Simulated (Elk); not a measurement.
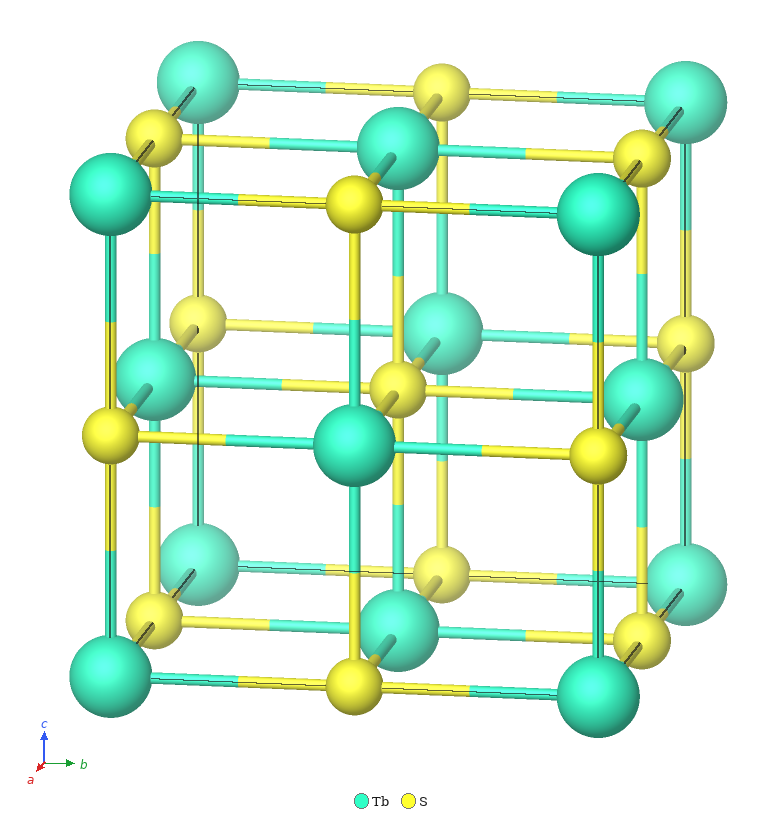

This ball-and-stick model is shown slightly off an axis. The wireframe shows the conventional unit cell.

Cell parameters: a = 5.606 Å, b = 5.606 Å, c = 5.606 Å, α = 90.00°, β = 90.00°, γ = 90.00°.

**Find the formula by counting the atoms in the cell.**

TbS. The cell holds 4 Tb, 4 S, counting shared atoms by their share.

**What kind of lattice is this?**

Face-centred cubic.

**What space-group symmetry does the structure have?**

Fm-3m (No. 225), with Tb on 4a and S on 4b.

**Structure type?**

Rock salt (NaCl type).

**Describe the environment of the S atoms.**

Six Tb in an octahedral arrangement at about 2.8 Å.

**How far does the bonding extend?**

The bonds build a three-dimensional framework.

The cell started as a structure as deposited in the Crystallography Open Database. The cell was then strained or its atoms displaced on purpose. An electronic-structure calculation with Elk was run on it.

Timing: the Elk run behind this (2 atoms in its input) took 3.5 min on one thread of Arm Neoverse N1. Launch command: `OMP_NUM_THREADS=1 elk`. The host was shared with other jobs, which can slow a run.
